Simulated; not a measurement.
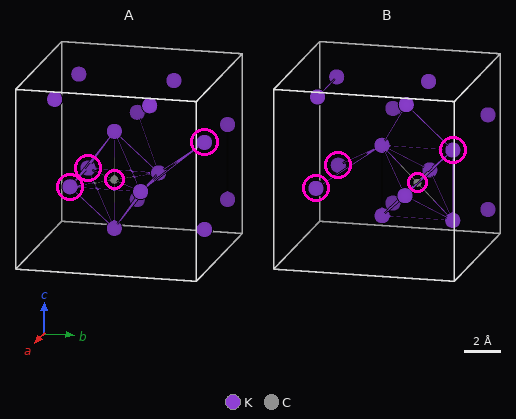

The two relaxed end points of a path for a defect cell of composition K₁₆C (17 atoms in the cell). The picture is a ball-and-stick view of the simulation cell (origin moved), seen slightly off an axis. The atoms that move most are ringed. Bonds to atoms that aren't drawn are left out.

Level of theory: DFT PBE, scalar-relativistic, plane waves, PAW.

Input
```yaml
crystal:
  lattice:
    - [10.565258473, 0.0, 0.0]
    - [0.0, 10.565258473, 0.0]
    - [0.0, 0.0, 10.565258473]
  atoms:
    - { symbol: K, position: [0.0544552083, 0.0543929171, 8.7314e-05] }
    - { symbol: K, position: [0.4455900483, 0.0543969351, 9.0153e-05] }
    - { symbol: K, position: [0.0538670492, 0.4457526371, -7.83914e-05] }
    - { symbol: K, position: [-0.0130178087, -0.0134264897, 0.4998286015] }
    - { symbol: K, position: [0.2499972466, 0.2506640873, 0.2697569485] }
    - { symbol: K, position: [0.4461209691, 0.4457405223, -8.63145e-05] }
    - { symbol: K, position: [0.5130310962, -0.013432244, 0.4998317273] }
    - { symbol: K, position: [0.7499922443, 0.2501388034, 0.2425637074] }
    - { symbol: K, position: [-0.0133703039, 0.5132455814, 0.5000783914] }
    - { symbol: K, position: [0.2500062806, 0.7496532446, 0.242155777] }
    - { symbol: K, position: [0.2499820109, 0.2503259005, 0.729995615] }
    - { symbol: K, position: [0.5133593996, 0.5132300842, 0.5000868042] }
    - { symbol: K, position: [0.7500088461, 0.7499068667, 0.2084091192] }
    - { symbol: K, position: [0.7499965547, 0.2499262077, 0.7574065908] }
    - { symbol: K, position: [0.2500027534, 0.7499119632, 0.7578039037] }
    - { symbol: K, position: [0.7500082507, 0.7500737923, 0.7915151072] }
    - { symbol: C, position: [0.2500368521, 0.2503743402, 6.0813e-05] }
basis:
  ecutwfc: 420
  xc_grid: 2
kpoints:
  mp_grid: { grid: [2, 2, 2], shift: [0.5, 0.5, 0.5] }
hamiltonian:
  xc: pbe
scf:
  occupations: { method: gaussian, width: 0.1 }
output:
  forces: true
neb:
  images: 5
  f_tol: 0.05
  max_iterations: 70
  order_check: false
  final_atoms:
    - { symbol: K, position: [0.0074065908, -3.4453e-06, -7.37923e-05] }
    - { symbol: K, position: [0.4925637074, -7.7557e-06, 0.0001388034] }
    - { symbol: K, position: [-0.020004385, 0.4999820109, 0.0003259005] }
    - { symbol: K, position: [0.0415151072, 8.2507e-06, 0.5000737923] }
    - { symbol: K, position: [0.2499216086, 0.3038670492, 0.1957526371] }
    - { symbol: K, position: [0.5197569485, 0.4999972466, 0.0006640873] }
    - { symbol: K, position: [0.4584091192, 8.8461e-06, 0.4999068667] }
    - { symbol: K, position: [0.7500783914, 0.2366296961, 0.2632455814] }
    - { symbol: K, position: [0.0078039037, 0.5000027534, 0.4999119632] }
    - { symbol: K, position: [0.2499136855, 0.6961209691, 0.1957405223] }
    - { symbol: K, position: [0.250087314, 0.3044552083, 0.8043929171] }
    - { symbol: K, position: [0.492155777, 0.5000062806, 0.4996532446] }
    - { symbol: K, position: [0.7500868042, 0.7633593996, 0.2632300842] }
    - { symbol: K, position: [0.7498286015, 0.2369821913, 0.7365735103] }
    - { symbol: K, position: [0.250090153, 0.6955900483, 0.8043969351] }
    - { symbol: K, position: [0.7498317273, 0.7630310962, 0.736567756] }
    - { symbol: C, position: [0.250060813, 0.5000368521, 0.0003743402] }
```

Run as
```bash
dft run input.yaml --threads 4 --pin off --max-ram 8192MiB --backend cpu --events-out ev --progress --plain --runs-dir out
```

Predict the minimum-energy path and its barrier.

Answer. The two ends have the same energy, and the highest point, image 3, lies 0.36 eV above the start. The C atom travels furthest, 2.64 Å from end to end, along +b, on a straight line. At the highest image its nearest neighbour (K) is 2.84 Å away, against 2.85 Å at the start, and the surrounding atoms stand up to 0.43 Å off the mean of their end positions. The band is converged.

Energies of the converged images:

```tsv
image	path (Å)	E (eV)
0	0.00	0.000
1	0.84	0.043
2	1.67	0.202
3	2.51	0.358
4	3.34	0.200
5	4.18	0.042
6	5.02	0.000
```

The geometry at the top of the path:

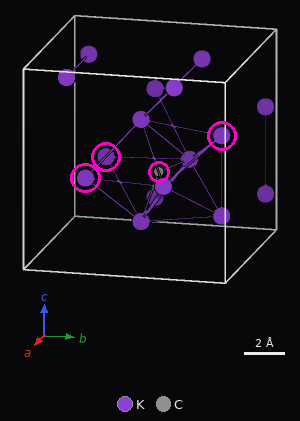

Cost: the PBE path search behind this (17 atoms in its input) needed 5.7 min (wall time) on 4 threads of Intel Xeon Platinum 8375C (Ice Lake), with a peak memory of 4.2 GiB. The host was shared with other jobs. The program was a development build.
